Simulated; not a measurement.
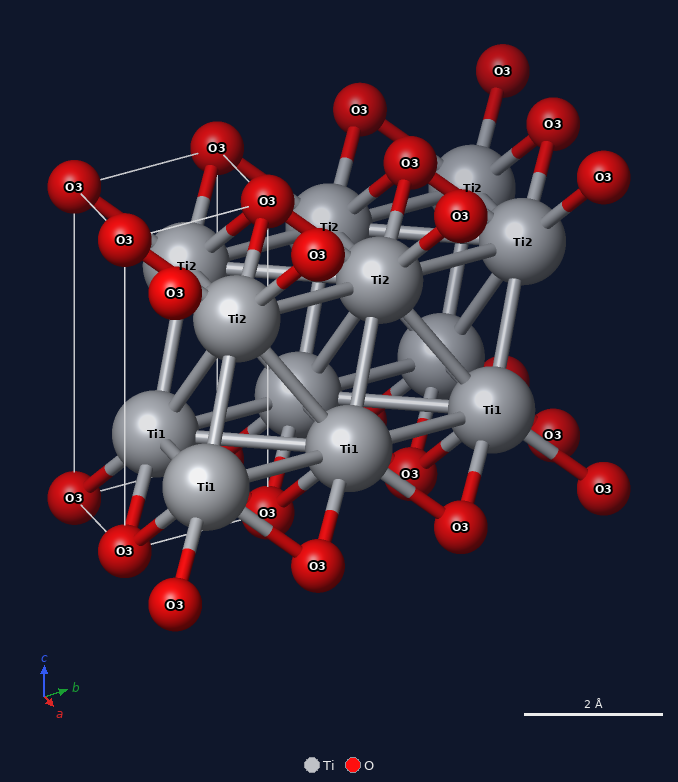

The input geometry of the first run (ball-and-stick view of the cell of the calculation, repeated 2 × 3 × 1, seen slightly off an axis; atoms are numbered from 1 in the order of the input). An atom can appear more than once, as a periodic image.

## Ti2O: a changed input and its effect

System: Ti2O (P-3m1, 3 atoms in the cell).
Method of the first run: DFT r2SCAN, scalar-relativistic, plane waves, PAW, no spin polarisation.

The structure derives from an entry of the Crystallography Open Database. Text and figures count atoms from 1; the logs count them from 0 in places.

Input file, the first run:
```yaml
crystal:
  lattice:
    - [2.9193980238, 0.0, 0.0]
    - [-1.4596990119, 2.5282728524, 0.0]
    - [0.0, 0.0, 4.713]
  atoms:
    - { symbol: Ti, position: [0.6666666667, 0.3333333333, 0.27874] }
    - { symbol: Ti, position: [0.3333333333, 0.6666666667, 0.72126] }
    - { symbol: O, position: [0.0, 0.0, 0.0] }
basis:
  ecutwfc: 500
kpoints:
  mp_grid: { grid: [18, 18, 10] }
hamiltonian:
  xc: r2scan
scf:
  occupations: { method: gaussian, width: 0.1 }
output:
  forces: true
  stress: true
  eigenvalues: true
  populations: true
```

Command:
```bash
dft run input.yaml --threads 1 --pin off --max-ram 2560MiB --backend cpu --events-out ev --progress --plain --runs-dir out
```

Hardware: 1 thread of Intel Xeon @ 2.50GHz (Skylake/Cascade Lake), 32 GiB of memory available, shared host.

Output, shortened to warnings, some set-up lines, iterations and results (the first run):
```
Basis set: ecut = 500 eV, 881 PW (Γ), exchange–correlation on 96×96×144 points (64 copies of the dense FFT grid, shifted against one another)
Symmetry: 12 space group operations
k-points: 330 of 3240
Initial density: superposition of atomic densities (neutral atoms: chi_scale 0, normalization atom), corrected by the library's trained network
[...]
SCF iter   1: F=—  HF=-5580.480939 eV  |F-HF|=—  |Δ(HF+E_count)|=         —  Δρ=2.06e-2  dr2=1.42e-1  dr2_τ=1.09e-1  ethr=1.77e-3  ⟨swp⟩=4.2  Hψ=23718  notcnv=0
SCF iter   2: F=—  HF=-5580.606584 eV  |F-HF|=—  |Δ(HF+E_count)|=   1.26e-1  Δρ=8.76e-3  dr2=2.76e-2  dr2_τ=2.09e-3  ethr=4.73e-4  ⟨swp⟩=2.0  Hψ=12539  notcnv=0  defer=1
SCF iter   3: F=—  HF=-5580.607053 eV  |F-HF|=—  |Δ(HF+E_count)|=   4.68e-4  Δρ=3.50e-3  dr2=5.96e-3  dr2_τ=4.22e-4  ethr=9.20e-5  ⟨swp⟩=2.0  Hψ=10877  notcnv=0  defer=1
SCF iter   4: F=—  HF=-5580.606661 eV  |F-HF|=—  |Δ(HF+E_count)|=   3.91e-4  Δρ=2.64e-3  dr2=2.15e-3  dr2_τ=2.49e-4  ethr=1.99e-5  ⟨swp⟩=2.0  Hψ=9697  notcnv=0  defer=1
SCF iter   5: F=—  HF=-5580.606476 eV  |F-HF|=—  |Δ(HF+E_count)|=   1.86e-4  Δρ=8.14e-4  dr2=2.66e-4  dr2_τ=1.77e-5  ethr=7.18e-6  ⟨swp⟩=1.3  Hψ=9009  notcnv=0
SCF iter   6: F=—  HF=-5580.606474 eV  |F-HF|=—  |Δ(HF+E_count)|=   1.79e-6  Δρ=2.73e-4  dr2=2.15e-5  dr2_τ=1.13e-6  ethr=8.88e-7  ⟨swp⟩=2.2  Hψ=8538  notcnv=0
SCF iter   7: F=—  HF=-5580.606483 eV  |F-HF|=—  |Δ(HF+E_count)|=   9.20e-6  Δρ=4.15e-5  dr2=6.68e-7  dr2_τ=6.09e-8  ethr=7.18e-8  ⟨swp⟩=2.4  Hψ=9928  notcnv=0
SCF iter   8: F=-5580.606483 eV  HF=-5580.606483 eV  |F-HF|=1.14e-8  |Δ(HF+E_count)|=   1.02e-7  Δρ=6.80e-6  dr2=1.92e-8  dr2_τ=7.25e-10  ethr=3.33e-10  ⟨swp⟩=5.6  Hψ=25795  …
SCF 1 converged in 8 iterations: F = -5580.606483 eV  dr2 = 1.92e-8
SCF converged after 8 iterations
Free energy (F): -5580.606483 eV
Harris-Foulkes:  -5580.606483 eV  (|F-HF|=1.14e-8)
Internal energy: -5580.602558 eV  (E = F + TS)
E sigma→0 (E₀):  -5580.604520 eV
Entropy (-TS):   -0.003925 eV (-1.308 meV/atom)
Fermi energy:    16.282128 eV
--- Per-component energies (eV) ---
  E_band       = -266.084507
  E_kinetic    = 728.536709
  E_local      = -1662.684047  (includes V_loc(G=0)·N_el)
  E_nonlocal   = 61.305741
  E_hartree    = 677.435775
  E_xc         = -262.485890
  E_vxc        = -375.484729  (∫ρ·V_xc dr)
  E_paw        = -2273.816645  (= ΣΔE_a)
  E_vpaw       = -397.520309  (= ΣTr[D̂ρ^β])
  E_aug_tail   = 0.001199  (compensation charges beyond the density's cutoff)
  E_vtau       = 24.887577  (kinetic-family band-sum trace: ∫τ·v_τ [+ j·A + Jᵃ·Aᵃ] dr)
  E_ewald      = -2848.356544
  E_core_change = -0.538855  (= ΣΔE_core)
  E_smearing   = -0.003925  (= −TS)
  E_closure    = -0.000000  (closes the sum)
  Σ components = -5580.606483   (vs F -5580.606483, Δ=0.00e0)
--- Forces (eV/Å), atoms counted from 1 ---
  atom   1  Ti    -0.00000000     0.00000000    -1.04885177
  atom   2  Ti     0.00000000    -0.00000000     1.04885177
  atom   3  O     -0.00000000    -0.00000000     0.00000000
  max |Σ_I F_I| component: 4.63e-18 eV/Å
--- Stress (GPa, compression-positive) ---
        6.418082       0.000000      -0.000000
       -0.000000       6.418082       0.000000
       -0.000000       0.000000      14.219932
  P = ⅓ Tr σ = 9.0187 GPa (90.187 kbar)
--- Löwdin populations: 3 sites ---
  site symbol       q [e]
     0     Ti     11.4869
     1     Ti     11.4869
     2      O      6.7701
  spilling = 0.008537 (of n_electrons = 30.000000)
```

For the second run the input was changed thus:
```diff
-    - { symbol: Ti, position: [0.6666666667, 0.3333333333, 0.27874] }
-    - { symbol: Ti, position: [0.3333333333, 0.6666666667, 0.72126] }
+    - { symbol: Ti, position: [0.6666666667, 0.3333333333, 0.27874], spin: 1.0 }
+    - { symbol: Ti, position: [0.3333333333, 0.6666666667, 0.72126], spin: 1.0 }
-  mp_grid: { grid: [18, 18, 10] }
+  mp_grid: { grid: [6, 6, 4] }
+magnetization:
+  spin_polarized: true
```

Predict how the results change.

With the same functional and potentials, the second run lies 3.3 meV per atom higher (other lines of the input change too). The largest force goes from 1.049 to 0.937 eV/Å. With spin allowed, the absolute moment of the cell comes to 0.00 μB. The SCF takes 17 iterations against 8. The irreducible k-points go from 330 to 24. On the same kind of shared host the second run took about 0.35 times as long. The two runs start from different initial densities, which also moves the count.

Output, shortened to warnings, some set-up lines, iterations and results (the second run):
```
WARN: the starting moments were not kept: the SCF closed with an absolute magnetisation of 7.1e-6 μB, where they sum to 2 μB in size (2 sites). That is at most 0.1 of that sum. Measured as dr2_m measures the in/out step, that magnetisation stands 8.5e-12 eV from none, at or under the dr2_threshold of 1.0e-7 eV: it is no larger than a step whose dr2_m would equal this threshold. The system may …
Basis set: ecut = 500 eV, 881 PW (Γ), exchange–correlation on 96×96×144 points (64 copies of the dense FFT grid, shifted against one another)
Symmetry: 12 space group operations
k-points: 24 of 144
Initial density: superposition of atomic densities (chi_scale 0.1, normalization cell, long waves kept (reshape's long-wave potential 0.13 eV rms))
[...]
SCF iter   1: F=—  HF=-5582.521647 eV  |F-HF|=—  |Δ(HF+E_count)|=         —  Δρ=8.88e-2 (↑8.88e-2 ↓8.21e-2)  dr2=1.72e1  dr2_τ=8.09e-2  dr2_m=4.74e-1  M=0.504 μB ∫|m|=0.765 …
SCF iter   2: F=—  HF=-5581.503314 eV  |F-HF|=—  |Δ(HF+E_count)|=    1.02e0  Δρ=4.81e-2 (↑4.81e-2 ↓4.36e-2)  dr2=6.97e0  dr2_τ=2.54e-2  dr2_m=2.33e-1  M=0.393 μB ∫|m|=0.602 …
SCF iter   3: F=—  HF=-5580.467531 eV  |F-HF|=—  |Δ(HF+E_count)|=    1.04e0  Δρ=1.96e-2 (↑1.96e-2 ↓1.88e-2)  dr2=5.81e-1  dr2_τ=8.95e-3  dr2_m=3.26e-2  M=0.242 μB ∫|m|=0.357 …
SCF iter   4: F=—  HF=-5580.506659 eV  |F-HF|=—  |Δ(HF+E_count)|=   3.91e-2  Δρ=1.04e-2 (↑1.04e-2 ↓9.49e-3)  dr2=6.54e-2  dr2_τ=1.56e-3  dr2_m=3.96e-3  M=0.168 μB ∫|m|=0.236 …
SCF iter   5: F=—  HF=-5580.592885 eV  |F-HF|=—  |Δ(HF+E_count)|=         —  Δρ=4.90e-3 (↑4.90e-3 ↓4.82e-3)  dr2=6.80e-3  dr2_τ=3.82e-4  dr2_m=4.58e-3  M=0.022 μB ∫|m|=0.067 …
[... 8 lines ...]
SCF iter  14: F=—  HF=-5580.596528 eV  |F-HF|=—  |Δ(HF+E_count)|=   3.98e-8  Δρ=5.36e-6 (↑4.48e-6 ↓5.36e-6)  dr2=1.35e-9  dr2_τ=1.43e-10  dr2_m=7.17e-9  M=-0.000 μB …
SCF iter  15: F=—  HF=-5580.596528 eV  |F-HF|=—  |Δ(HF+E_count)|=   2.33e-8  Δρ=1.70e-6 (↑1.70e-6 ↓1.61e-6)  dr2=4.85e-10  dr2_τ=2.50e-11  dr2_m=5.28e-10  M=-0.000 μB …
SCF iter  16: F=—  HF=-5580.596528 eV  |F-HF|=—  |Δ(HF+E_count)|=   3.38e-9  Δρ=5.18e-7 (↑5.18e-7 ↓4.93e-7)  dr2=2.67e-11  dr2_τ=2.47e-12  dr2_m=6.41e-11  M=-0.000 μB …
SCF iter  17: F=-5580.596528 eV  HF=-5580.596528 eV  |F-HF|=1.96e-10  |Δ(HF+E_count)|=  3.64e-12  Δρ=1.39e-7 (↑1.31e-7 ↓1.39e-7)  dr2=5.86e-13  dr2_τ=4.42e-13  dr2_m=5.48e-12 …
SCF 1 converged in 17 iterations: F = -5580.596528 eV  dr2 = 5.86e-13
WARN: the starting moments were not kept: the SCF closed with an absolute magnetisation of 7.1e-6 μB, where they sum to 2 μB in size (2 sites). That is at most 0.1 of that sum. Measured as dr2_m measures the in/out step, that magnetisation stands 8.5e-12 eV from none, at or under the dr2_threshold …
this state was not tested for a lower state beside it, because the mixer in use, unlike msr1, does not test its closes by its own steps (another_mixer; see scf.mixing.algorithm and scf.lower_state_search)
SCF converged after 17 iterations
Magnetization: -0.0000 μB (15.0000 up, 15.0000 down)
Absolute magnetization: 0.0000 μB (∫|ρ↑−ρ↓|, with the PAW one-centre terms)
Spin contamination: 0.0000 ħ² per cell (⟨S²⟩ above its minimum at these occupations)
Per-site moments (μB) at R_I (Å): [(-1.3289183219831708e-6, 0.8815129394801346), (-1.3289183219877355e-6, 0.8815129394801346), (-5.351418802947468e-7, 0.8815129394801346)]
Free energy (F): -5580.596528 eV
Harris-Foulkes:  -5580.596528 eV  (|F-HF|=1.96e-10)
Internal energy: -5580.591278 eV  (E = F + TS)
E sigma→0 (E₀):  -5580.593903 eV
Entropy (-TS):   -0.005250 eV (-1.750 meV/atom)
Fermi energy:    16.388878 eV
--- Per-component energies (eV) ---
  E_band       = -266.047593
  E_kinetic    = 728.558889
[...]
```

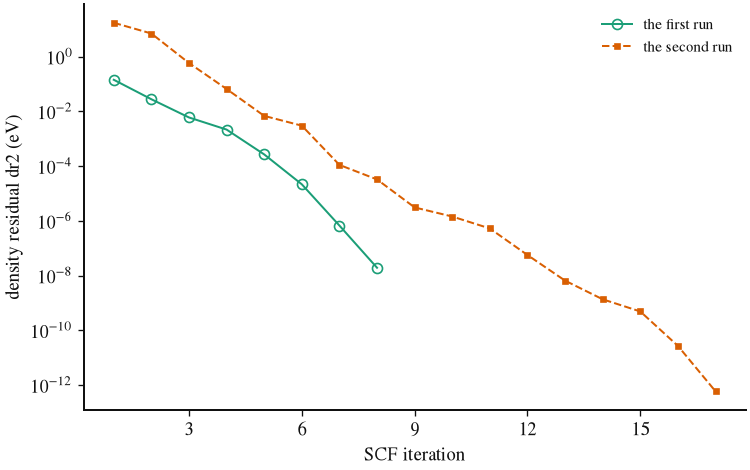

Convergence of the two runs: density residual dr2 against the SCF iteration. The first run takes 8 iterations in all, and the second run takes 17.

The two runs side by side:

| quantity | the first run | the second run |
| --- | --- | --- |
| outcome | converged | converged |
| free energy per atom (eV) | −1860.2022 | −1860.1988 |
| energy per atom, smearing taken to zero (eV) | −1860.2015 | −1860.1980 |
| gap on the mesh (eV) | 0.00 | 0.00 |
| pressure (GPa) | 9.02 | 9.10 |
| largest force (eV/Å) | 1.049 | 0.937 |
| SCF iterations | 8 | 17 |
| irreducible k-points | 330 | 24 |
| plane waves at Γ | 881 | 881 |
| net moment of the cell (μB) | – | 0.00 |
| absolute moment of the cell (μB) | – | 0.00 |
| wall time (shared host) | 32 s | 11 s |

For the second run: The electronic state found may not be the lowest one. Warnings: some starting moments were not kept; the state was not tested for a lower one.
